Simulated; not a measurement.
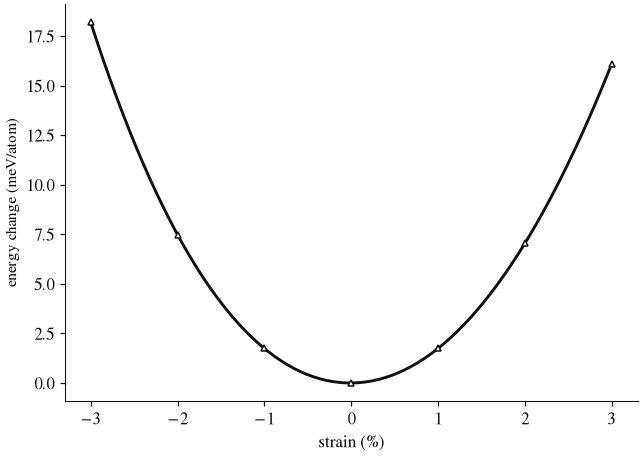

The picture above shows the energy change against strain.

Method: energy, stress and cell of a relaxed crystal along a series of strains, atoms and what the cell freedom names relaxed within the symmetry; stress is positive in compression; plane waves with PAW datasets, Γ-centred k mesh; energies extrapolated to zero smearing. Level: PBEsol, no spin polarisation.

> For which of these solids was it computed?
A. CoSn, P6/mmm (No. 191), 16.4 Å³/atom, strain kind biaxial ab
B. W, Im-3m (No. 229), 15.7 Å³/atom, strain kind uniaxial a
C. TiCo₂, Fd-3m (No. 227), 11.7 Å³/atom, strain kind isotropic

B, W: energy change from 0.00 meV/atom to 18.19 meV/atom. The others give: CoSn, energy change from 0 meV/atom to 148 meV/atom; TiCo₂, energy change from 0.00 meV/atom to 75.74 meV/atom.

For CoSn, limits of the calculation: no spin polarisation, a magnetic state may lie lower.

For TiCo₂, limits of the calculation: no spin polarisation, a magnetic state may lie lower.

Time and hardware: 21 timed runs behind this (inputs of 2 to 6 atoms) took 4.2 s to 3.6 min of wall time each (median 72 s), on one thread of AMD EPYC 7R43 (Zen 3) or Intel Xeon at 2.5 GHz (Skylake/Cascade Lake). The hosts were shared, and the program was a development build.
